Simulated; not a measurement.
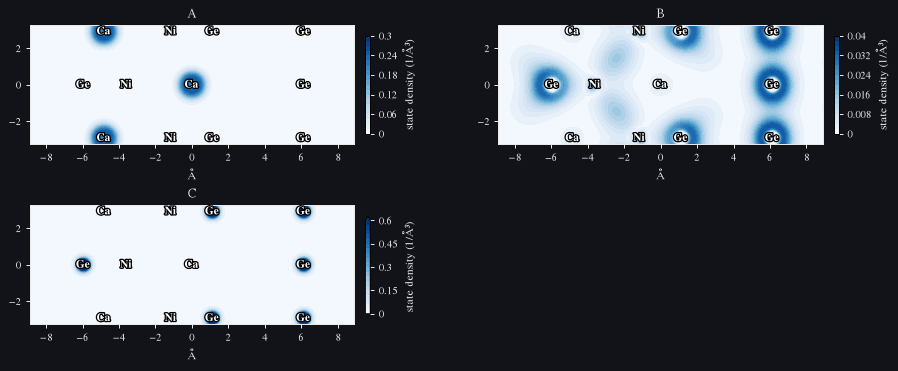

CaNiGe$_{2}$: densities of the states in three energy windows, on the (101) plane of the conventional cell.

Space group Cmcm; computed without spin polarisation. The cell comes from a database of computed structures, not from a measurement.

Computed with DFT PBEsol, scalar-relativistic, plane waves, PAW.

In a PAW calculation such maps are meaningful between the atoms, not at the nuclei.

The windows, about the Fermi level, are −24.45 to −24.09 eV, −21.66 to −21.46 eV and −11.7 to −7.8 eV. Which panel shows which?

Panel A: −21.66 to −21.46 eV, a separate group of bands (semicore or deep states), mainly Ca 3p (over 95 %).
Panel B: −11.7 to −7.8 eV, the lower third of the occupied valence band, mainly Ge 4s (70 %) and Ge 4p (15 %).
Panel C: −24.45 to −24.09 eV, a separate group of bands (semicore or deep states), mainly Ge 3d (over 95 %).
The characters are Löwdin shares on a minimal set of atomic orbitals. At the bottom of an sp band the diffuse p orbitals of such a set take a share of s-like charge between the atoms, so the p share there is overstated.

Timing: of two timed runs behind this (inputs of 8 atoms), the shorter needed 20 s of wall time and the longer 52 s, on 2 threads of Intel Xeon 6975P-C (Granite Rapids). Launch command: `dft run input.yaml --threads 2 --pin off --max-ram 4096MiB --backend cpu --events-out ev --progress --plain --runs-dir out`. The hosts were shared, and the program was a development build.
